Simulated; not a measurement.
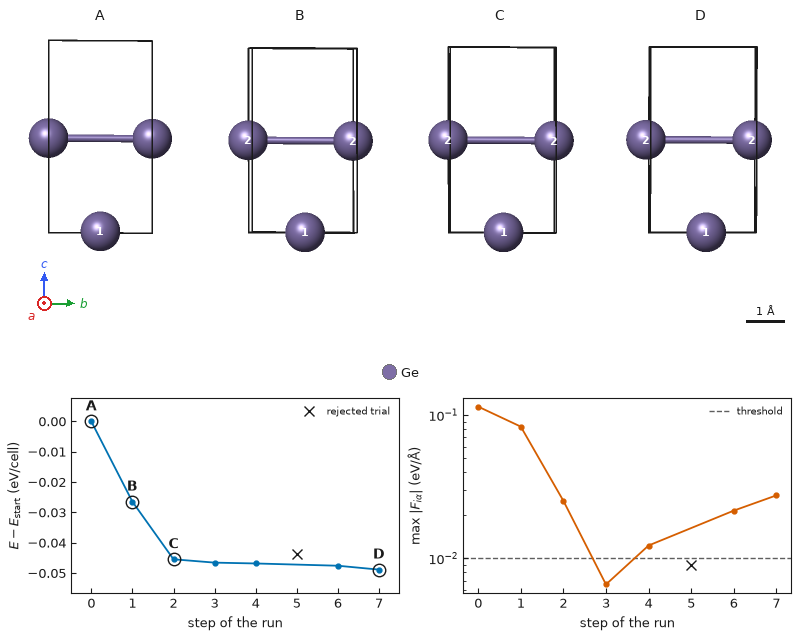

Frames of a relaxation of crystalline Ge (set up in P-1), marked on the history of the run. A ball-and-stick model of the cell of the calculation, seen along the a axis.

Case: all atoms moved at random, sigma 0.1 Å for each component, cell strained at random, sigma 0.01; relaxed back.

These are results of DFT r2SCAN, scalar-relativistic, plane waves, PAW, not measurements. Set-up: plane-wave cutoff 500 eV; k-point mesh 12 × 12 × 8; occupations gaussian; smearing width 0.15 eV; no spin polarisation; cell and atoms relaxed; force threshold 0.01 eV/Å; at most 80 steps.

Describe the path.

The run was cut off at its time limit before the relaxation converged, so the last structure is only a point on the way. After 6 accepted moves (7 points after the start) the energy has fallen by 48.8 meV per cell of the calculation. Largest force component: 0.11 eV/Å at the start, 0.028 eV/Å at the end. The pressure goes from −1.11 to 0.29 GPa. The line search rejected the trial step at point 5 of the run, counted from 0. The largest moves relative to the cell, 0.11 Å, are those of Ge1 and Ge2. Ge1 goes along [3 3 −1]. Cell: a 2.670 → 2.638 Å (−1.2 %), b 2.782 → 2.846 Å (+2.3 %), c 5.157 → 4.980 Å (−3.4 %), α 90.4° → 90.0°, β 90.4° → 90.0°, γ 92.0° → 89.9°. Volume −2.3 %. Among the contacts that change: Ge1–Ge2 3.013 → 2.795 Å, Ge1–Ge2 (another image) 2.867 → 2.946 Å, Ge1–Ge1 2.782 → 2.846 Å, Ge1–Ge2 (another image) 3.003 → 2.949 Å. Bond angles that change, for instance: Ge1–Ge2–Ge2 93.0° → 89.9°, Ge1–Ge2–Ge2 87.0° → 90.1°, Ge1–Ge2–Ge2 119.5° → 122.4°. The space group (tolerance 0.01 Å) goes from P-1 (No. 2) to Pmma (No. 51). From step 0 to 1: Ge atoms move most (0.13 Å), volume −3.5 %, energy −26.4 meV per cell of the calculation. From step 1 to 2: Ge atoms move most (0.05 Å), volume +1.8 %, energy −19.0 meV per cell of the calculation. From step 2 to 7: Ge atoms move most (0.07 Å), volume −0.5 %, energy −3.4 meV per cell of the calculation.

Time and hardware: the r2SCAN cell relaxation behind this (2 atoms in its input) was stopped at its time limit after 14 min of wall time on one thread of Intel Xeon at 2.5 GHz (Skylake/Cascade Lake), with a peak memory of 0.78 GiB. The command was `dft run input.yaml --threads 1 --pin off --max-ram 2560MiB --backend cpu --events-out ev --progress --plain --runs-dir out`. The host was shared with other jobs. The program was a development build.
